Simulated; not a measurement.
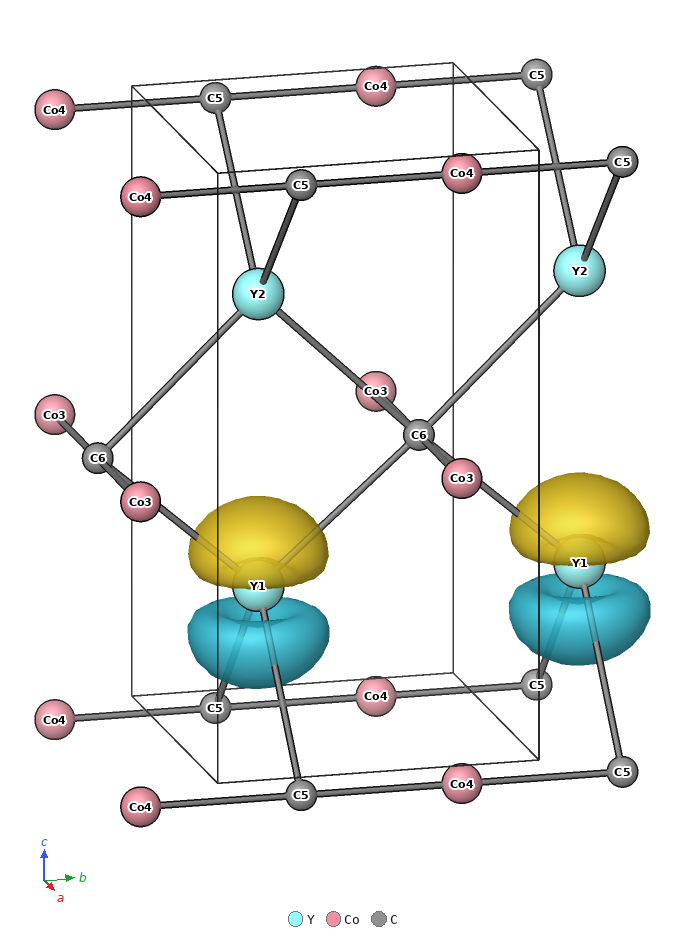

YCoC: one atom of the 6-atom cell (and its periodic copies) was moved a little. Density after less density before, yellow at +0.3 and cyan at −0.3 e/Å³, seen slightly off an axis; cell a = 3.63 Å, b = 3.63 Å, c = 6.91 Å, α = 90.00°, β = 90.00°, γ = 90.00°. The lobes lie largely inside the PAW sphere, where the density is a smoothed one.

Space group P4_2/mmc; spin-polarised. Net moment 1.0 μB in the 6-atom cell of the calculation; not all magnetic orders were tried. The cell comes from a database of computed structures, not from a measurement.

Theory: DFT PBE, scalar-relativistic, plane waves, PAW.

Find the displaced atom and its direction.

Y1 moved towards the yellow lobe, upwards in the picture. In the run the shift was 0.15 Å along [0 0 1] in the axes of the cell drawn.

What restoring force does the calculation give for this move?

The force on it changes by 1.68 eV/Å along the move, against it: a stiffness of about 11 eV/Å² for this sublattice shift.

Run times: 4.6 min (moved atom) and 2.8 min (base cell), on 2 threads of Intel(R) Xeon(R) Processor @ 2.50GHz (Skylake/Cascade Lake), with other jobs on the host.
